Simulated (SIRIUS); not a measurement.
# WC (Qusongite) (P-6m2) in SIRIUS: reference runs

Reference runs on WC (Qusongite): the cell as given.

Everything below comes from runs of SIRIUS 7.12.0. Logs are shortened: lines on timing, memory, paths and dates and some standing lists are left out, and cuts for length are marked. The log counts tension as positive stress, the text compression.

## (1) Starting point

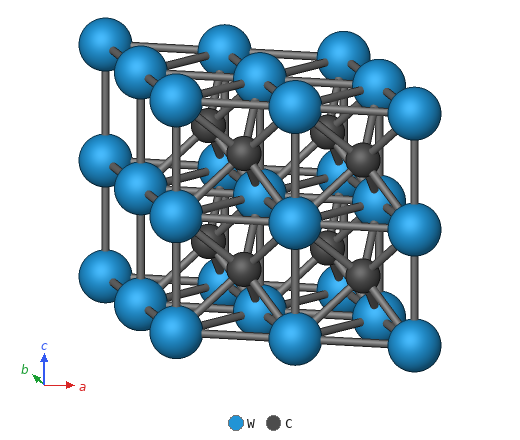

The structure, seen slightly off an axis (tungsten blue, carbon dark grey).

## (2) Single point, PBEsol

Input file sirius.json:

```json
{
  "control": {
    "processing_unit": "cpu",
    "std_evp_solver_name": "lapack",
    "gen_evp_solver_name": "lapack",
    "verbosity": 2,
    "print_forces": true,
    "ortho_rf": true,
    "use_second_variation": true,
    "rmt_max": 3.0,
    "num_bands_to_print": 24,
    "save_wf": true
  },
  "parameters": {
    "electronic_structure_method": "full_potential_lapwlo",
    "xc_functionals": ["XC_GGA_X_PBE_SOL", "XC_GGA_C_PBE_SOL"],
    "core_relativity": "dirac",
    "valence_relativity": "iora",
    "num_fv_states": 25,
    "smearing": "fermi_dirac",
    "smearing_width": 0.0018374661,
    "pw_cutoff": 24,
    "gk_cutoff": 4.53,
    "lmax_apw": 13,
    "lmax_rho": 8,
    "lmax_pot": 8,
    "num_mag_dims": 0,
    "auto_rmt": 0,
    "ngridk": [10, 10, 9],
    "shiftk": [0, 0, 0],
    "num_dft_iter": 80,
    "energy_tol": 1e-07,
    "density_tol": 1e-05,
    "use_symmetry": true
  },
  "settings": {"tol_ne": 1e-10},
  "iterative_solver": {"type": "exact"},
  "mixer": {"type": "anderson", "beta": 0.5, "max_history": 8},
  "unit_cell": {
    "lattice_vectors": [[5.4924889812, 0.0, 0.0], [-2.7462444906, 4.7566349877, 0.0], [0.0, 0.0, 5.3603971251]],
    "atom_types": ["C", "W"],
    "atom_files": {"C": "C.json", "W": "W.json"},
    "atoms": {"C": [[0.6666666667, 0.3333333333, 0.5]], "W": [[0.0, 0.0, 0.0]]}
  }
}
```

Input file C.json:

```json
{
  "name": "carbon",
  "symbol": "C",
  "number": 6,
  "mass": 12.0107,
  "rmin": 1e-06,
  "rmt": 1.5,
  "nrmt": 800,
  "rinf": 14.98,
  "core": "1s",
  "valence": [
    {"basis": [{"enu": 0.33, "dme": 0, "n": 0, "auto": 0}, {"enu": 0.33, "dme": 1, "n": 0, "auto": 0}]},
    {"l": 0, "n": 1, "basis": [{"enu": 0.329, "dme": 0, "n": 0, "auto": 0}]},
    {"l": 1, "n": 2, "basis": [{"enu": 0.43, "dme": 0, "n": 0, "auto": 0}]},
    {"l": 2, "n": 3, "basis": [{"enu": 0.43, "dme": 0, "n": 0, "auto": 0}]},
    {"l": 3, "n": 4, "basis": [{"enu": 0.43, "dme": 0, "n": 0, "auto": 0}]}
  ],
  "lo": [
    {"l": 0, "basis": [{"enu": 0.329, "dme": 0, "n": 0, "auto": 0}, {"enu": 0.329, "dme": 1, "n": 0, "auto": 0}]},
    {"l": 0, "basis": [{"enu": 0.329, "dme": 1, "n": 0, "auto": 0}, {"enu": 0.329, "dme": 2, "n": 0, "auto": 0}]},
    {
      "l": 0,
      "basis": [{"enu": 0.329, "dme": 0, "n": 0, "auto": 0}, {"enu": 5.6623, "dme": 0, "n": 0, "auto": 0}]
    },
    {"l": 1, "basis": [{"enu": 0.43, "dme": 0, "n": 0, "auto": 0}, {"enu": 0.43, "dme": 1, "n": 0, "auto": 0}]},
    {"l": 1, "basis": [{"enu": 0.43, "dme": 1, "n": 0, "auto": 0}, {"enu": 0.43, "dme": 2, "n": 0, "auto": 0}]},
    {"l": 1, "basis": [{"enu": 0.43, "dme": 0, "n": 0, "auto": 0}, {"enu": 6.5633, "dme": 0, "n": 0, "auto": 0}]},
    {"l": 2, "basis": [{"enu": 0.43, "dme": 0, "n": 0, "auto": 0}, {"enu": 0.43, "dme": 1, "n": 0, "auto": 0}]},
    {"l": 2, "basis": [{"enu": 0.43, "dme": 1, "n": 0, "auto": 0}, {"enu": 0.43, "dme": 2, "n": 0, "auto": 0}]},
    {"l": 2, "basis": [{"enu": 0.43, "dme": 0, "n": 0, "auto": 0}, {"enu": 7.3633, "dme": 0, "n": 0, "auto": 0}]},
    {"l": 3, "basis": [{"enu": 0.43, "dme": 0, "n": 0, "auto": 0}, {"enu": 0.43, "dme": 1, "n": 0, "auto": 0}]}
  ],
  "free_atom": [... radial grid and density of the free atom, the start of the SCF ...]
}
```

Input file W.json:

```json
{
  "name": "tungsten",
  "symbol": "W",
  "number": 74,
  "mass": 183.84,
  "rmin": 1e-06,
  "rmt": 2.49,
  "nrmt": 800,
  "rinf": 14.93,
  "core": "1s2s2p3s3p3d4s4p4d",
  "valence": [
    {"basis": [{"enu": 0.33, "dme": 0, "n": 0, "auto": 0}, {"enu": 0.33, "dme": 1, "n": 0, "auto": 0}]},
    {"l": 0, "n": 1, "basis": [{"enu": 0.43, "dme": 0, "n": 0, "auto": 0}]},
    {"l": 1, "n": 2, "basis": [{"enu": 0.43, "dme": 0, "n": 0, "auto": 0}]},
    {"l": 2, "n": 3, "basis": [{"enu": 0.43, "dme": 0, "n": 0, "auto": 0}]},
    {"l": 3, "n": 4, "basis": [{"enu": 0.43, "dme": 0, "n": 0, "auto": 0}]},
    {"l": 4, "n": 5, "basis": [{"enu": 0.43, "dme": 0, "n": 0, "auto": 0}]}
  ],
  "lo": [
    {"l": 0, "basis": [{"enu": 0.43, "dme": 0, "n": 0, "auto": 0}, {"enu": 0.43, "dme": 1, "n": 0, "auto": 0}]},
    {
      "l": 0,
      "basis": [{"enu": -2.2975, "dme": 0, "n": 5, "auto": 1}, {"enu": -2.2975, "dme": 1, "n": 5, "auto": 1}]
    },
    {
      "l": 0,
      "basis": [{"enu": -2.2975, "dme": 1, "n": 5, "auto": 1}, {"enu": 0.43, "dme": 0, "n": 0, "auto": 0}]
    },
    {"l": 0, "basis": [{"enu": 0.43, "dme": 0, "n": 0, "auto": 0}, {"enu": 3.0106, "dme": 0, "n": 0, "auto": 0}]},
    {"l": 1, "basis": [{"enu": 0.43, "dme": 0, "n": 0, "auto": 0}, {"enu": 0.43, "dme": 1, "n": 0, "auto": 0}]},
    {
      "l": 1,
      "basis": [{"enu": -0.9874, "dme": 0, "n": 5, "auto": 1}, {"enu": -0.9874, "dme": 1, "n": 5, "auto": 1}]
    },
    {
      "l": 1,
      "basis": [{"enu": -0.9874, "dme": 1, "n": 5, "auto": 1}, {"enu": 0.43, "dme": 0, "n": 0, "auto": 0}]
    },
    {"l": 1, "basis": [{"enu": 0.43, "dme": 0, "n": 0, "auto": 0}, {"enu": 3.3977, "dme": 0, "n": 0, "auto": 0}]},
    {"l": 2, "basis": [{"enu": 0.43, "dme": 0, "n": 0, "auto": 0}, {"enu": 0.43, "dme": 1, "n": 0, "auto": 0}]},
    {"l": 2, "basis": [{"enu": 0.43, "dme": 1, "n": 0, "auto": 0}, {"enu": 0.43, "dme": 2, "n": 0, "auto": 0}]},
    {"l": 2, "basis": [{"enu": 0.43, "dme": 0, "n": 0, "auto": 0}, {"enu": 2.9461, "dme": 0, "n": 0, "auto": 0}]},
    {"l": 3, "basis": [{"enu": 0.43, "dme": 0, "n": 0, "auto": 0}, {"enu": 0.43, "dme": 1, "n": 0, "auto": 0}]},
    {
      "l": 3,
      "basis": [{"enu": -0.6362, "dme": 0, "n": 4, "auto": 1}, {"enu": -0.6362, "dme": 1, "n": 4, "auto": 1}]
    },
    {
      "l": 3,
      "basis": [{"enu": -0.6362, "dme": 1, "n": 4, "auto": 1}, {"enu": 0.43, "dme": 0, "n": 0, "auto": 0}]
    },
    {"l": 3, "basis": [{"enu": 0.43, "dme": 0, "n": 0, "auto": 0}, {"enu": 4.1719, "dme": 0, "n": 0, "auto": 0}]},
    {"l": 4, "basis": [{"enu": 0.43, "dme": 0, "n": 0, "auto": 0}, {"enu": 0.43, "dme": 1, "n": 0, "auto": 0}]},
    {"l": 4, "basis": [{"enu": 0.43, "dme": 0, "n": 0, "auto": 0}, {"enu": 3.5267, "dme": 0, "n": 0, "auto": 0}]}
  ],
  "free_atom": [... radial grid and density of the free atom, the start of the SCF ...]
}
```

Input file sirius_start.json:

```json
{
  "control": {
    "processing_unit": "cpu",
    "std_evp_solver_name": "lapack",
    "gen_evp_solver_name": "lapack",
    "verbosity": 1,
    "print_forces": false,
    "ortho_rf": true,
    "use_second_variation": true,
    "rmt_max": 3.0,
    "num_bands_to_print": 24,
    "save_wf": false
  },
  "parameters": {
    "electronic_structure_method": "full_potential_lapwlo",
    "xc_functionals": ["XC_LDA_X", "XC_LDA_C_PW"],
    "core_relativity": "dirac",
    "valence_relativity": "iora",
    "num_fv_states": 25,
    "smearing": "fermi_dirac",
    "smearing_width": 0.0055123983,
    "pw_cutoff": 24,
    "gk_cutoff": 3.63,
    "lmax_apw": 13,
    "lmax_rho": 8,
    "lmax_pot": 8,
    "num_mag_dims": 0,
    "auto_rmt": 0,
    "ngridk": [4, 4, 4],
    "shiftk": [0, 0, 0],
    "num_dft_iter": 30,
    "energy_tol": 0.01,
    "density_tol": 0.05,
    "use_symmetry": true
  },
  "settings": {"tol_ne": 1e-10},
  "iterative_solver": {"type": "exact"},
  "mixer": {"type": "anderson", "beta": 0.5, "max_history": 8},
  "unit_cell": {
    "lattice_vectors": [[5.4924889812, 0.0, 0.0], [-2.7462444906, 4.7566349877, 0.0], [0.0, 0.0, 5.3603971251]],
    "atom_types": ["C", "W"],
    "atom_files": {"C": "C.json", "W": "W.json"},
    "atoms": {"C": [[0.6666666667, 0.3333333333, 0.5]], "W": [[0.0, 0.0, 0.0]]}
  }
}
```

Potentials or basis: all-electron FP-LAPW, apw+lo standard.

Run with:

```sh
OMP_NUM_THREADS=1 sirius.scf --input=sirius_start.json --output=start.json
OMP_NUM_THREADS=1 sirius.scf --input=sirius.json --output=output.json --task=1
```

The program printed:

```text
[info] SIRIUS version : 7.12.0
[info] number of MPI ranks           : 1
[info] MPI grid                      : 1 1
[info] maximum number of OMP threads : 1
[fft] FFT context for density and potential
[fft] =====================================
[fft]   plane wave cutoff                     : 24
[fft]   grid size                             : 45 45 45   total : 91125
[fft]   grid limits                           : -22 22   -22 22   -22 22
[fft]   number of G-vectors within the cutoff : 32645
[fft]   number of G-shells                    : 1657
[fft] FFT context for coarse grid
[fft] =====================================
[fft]   plane wave cutoff                     : 9.06
[fft]   grid size                             : 18 18 18   total : 5832
[fft]   grid limits                           : -8 9   -8 9   -8 9
[fft]   number of G-vectors within the cutoff : 1737
[fft]   number of G-shells                    : 117
[unit cell] lattice vectors
[unit cell]   a1 :       5.4924889812      0.0000000000      0.0000000000
[unit cell]   a2 :      -2.7462444906      4.7566349877      0.0000000000
[unit cell]   a3 :       0.0000000000      0.0000000000      5.3603971251
[unit cell] reciprocal lattice vectors
[unit cell]   b1 :       1.1439595653      0.6604653630     -0.0000000000
[unit cell]   b2 :       0.0000000000      1.3209307259      0.0000000000
[unit cell]   b3 :       0.0000000000     -0.0000000000      1.1721492196
[unit cell] unit cell volume :       140.04447698 [a.u.^3]
[unit cell] 1/sqrt(omega)    :         0.08450200
[unit cell] MT volume        :        78.80475313 (56.27%)
[unit cell] IT volume        :        61.23972385 (43.73%)
[unit cell] number of atom types : 2
[unit cell] type id : 0 symbol :  C mt_radius :   1.500000 num_atoms : 1
[unit cell] type id : 1 symbol :  W mt_radius :   2.490000 num_atoms : 1
[unit cell] total number of atoms : 2
[unit cell] number of symmetry classes : 2
[unit cell] atom id  type id  class id             position                      vector_field
[unit cell] ------------------------------------------------------------------------------------------
[unit cell]      0        0        0      0.66667   0.33333   0.50000      0.00000   0.00000   0.00000
[unit cell]      1        1        1      0.00000   0.00000   0.00000      0.00000   0.00000   0.00000
[unit cell] atom id         position (Cartesian, a.u.)
[unit cell] ---------------------------------------------
[unit cell]      0       2.746244    1.585545    2.680199
[unit cell]      1       0.000000    0.000000    0.000000
[... 412 lines left out ...]
[generate_core_charge_density]   n,l,k : 1 0 1  energy :          -9.18905209
[generate_core_charge_density] atom class : 1
[generate_core_charge_density]   n,l,k : 1 0 1  energy :       -2548.82009304
[generate_core_charge_density]   n,l,k : 2 0 1  energy :        -439.06621555
[generate_core_charge_density]   n,l,k : 2 1 1  energy :        -419.83994898
[generate_core_charge_density]   n,l,k : 2 1 2  energy :        -370.14818806
[generate_core_charge_density]   n,l,k : 3 0 1  energy :        -100.57232870
[generate_core_charge_density]   n,l,k : 3 1 1  energy :         -92.01376244
[generate_core_charge_density]   n,l,k : 3 1 2  energy :         -81.26915103
[generate_core_charge_density]   n,l,k : 3 2 2  energy :         -66.86199253
[generate_core_charge_density]   n,l,k : 3 2 3  energy :         -64.52477899
[... 28 lines left out ...]
[find] valence_eval_sum               :     -13.39237983
[find] core_eval_sum                  :   -9889.17643899
[find] kinetic energy                 :   18244.96218763
[find] enuc                           :  -20259.24108775
[find] <rho|V^{XC}>                   :    -429.10992368
[find] <rho|E^{XC}>                   :    -325.88089041
[find] <mag|B^{XC}>                   :       0.00000000
[find] <rho|V^{H}>                    :  -27718.42108276
[find] smearing (-TS)                 :      -0.00006564
[find] SCF correction                 :      -0.00001058
[find] Total energy                   :  -16199.37034248 (Ha),  -32398.74068497 (Ry)
[find] Free energy (E-TS)             :  -16199.37040812 (Ha),  -32398.74081625 (Ry)
[find] band gap (eV)                  :       0.00000000
[find] Efermi                         :       0.52496997
[find] iteration : 7, RMS (target) : 1.0730e-06 (1.0000e-05) , energy difference (target) : -1.0677e-09 (1.0000e-07)
[find] converged after 8 SCF iterations!
Warning in function "check_num_electrons" at src/density/density.cpp:1179
wrong number of electrons
  obtained value : 79.9999
  target value : 80
  difference : 5.62155e-05
  total core leakage : 5.30054e-05
    atom class : 0, core leakage : 5.19232e-05
    atom class : 1, core leakage : 1.0822e-06
[find] Charges and magnetic moments
[find] --------------------------------------------------------------------------------
[find] atom      charge    core leakage
[find] --------------------------------------------------------------------------------
[find]    0    4.428450    5.192320e-05
[find]    1   72.236726    1.082204e-06
[find] total core leakage    : 5.30054081e-05
[find] interstitial charge   : 3.334768
[find] total charge          : 79.999944
[find] Energy
[find] --------------------------------------------------------------------------------
[find] valence_eval_sum               :     -13.39237983
[find] core_eval_sum                  :   -9889.17643899
[find] kinetic energy                 :   18244.96218763
[find] enuc                           :  -20259.24108775
[find] <rho|V^{XC}>                   :    -429.10992368
[find] <rho|E^{XC}>                   :    -325.88089041
[find] <mag|B^{XC}>                   :       0.00000000
[find] <rho|V^{H}>                    :  -27718.42108276
[find] smearing (-TS)                 :      -0.00006564
[find] SCF correction                 :      -0.00001058
[find] Total energy                   :  -16199.37034248 (Ha),  -32398.74068497 (Ry)
[find] Free energy (E-TS)             :  -16199.37040812 (Ha),  -32398.74081625 (Ry)
[find] band gap (eV)                  :       0.00000000
[find] Efermi                         :       0.52496997
[ground_state]
[ground_state] ==== total Forces in Ha/bohr =====
[ground_state] atom:    0, force:       0.0000000      0.0000000      0.0000000
[ground_state] atom:    1, force:      -0.0000000     -0.0000000      0.0000000
[ground_state] ==== contribution from density =====
[ground_state] atom:    0, force:       0.0000000      0.0000000      0.0000000
[ground_state] atom:    1, force:       0.0000000      0.0000000      0.0000000
[ground_state] ==== contribution from Hartree potential =====
[ground_state] atom:    0, force:       0.0000000      0.0000000      0.0000000
[ground_state] atom:    1, force:      -0.0000000     -0.0000000      0.0000000
[ground_state] ==== contribution from IBS =====
[ground_state] atom:    0, force:       0.0000000      0.0000000      0.0000000
[ground_state] atom:    1, force:       0.0000000      0.0000000      0.0000000
```

Wall time 2.1 min (1 thread of AMD EPYC 7R43 (Zen 3), shared host); peak memory 0.7 GiB.

Results:

```yaml
Free_energy: -440807.3251 eV
Band_gap_on_the_k_mesh: none (metal or under the smearing width)
All_electrons_inside_the_program's_atomic_spheres: W 72.24; C 4.43 (radii C 1.5, W 2.49 bohr)
```

Levels at points of the mesh, in eV from the Fermi level:
```
           k point  band 13  band 14  band 15  band 16  band 17  band 18  band 19  band 20
(0.00, 0.00, 0.00)    -4.32    -3.33    -3.33     0.12     3.23     3.23     5.65     5.65
(0.50, 0.00, 0.00)    -7.03    -3.61    -3.58    -0.43     2.34     4.55     4.90     6.87
```

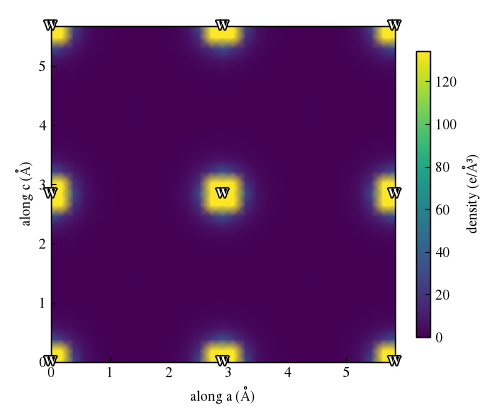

Electron density as the program wrote it (all-electron density) in the ac plane at y = 0.000 (fractional), which holds W.

Spin-orbit coupling is left out, which matters for the levels of W.
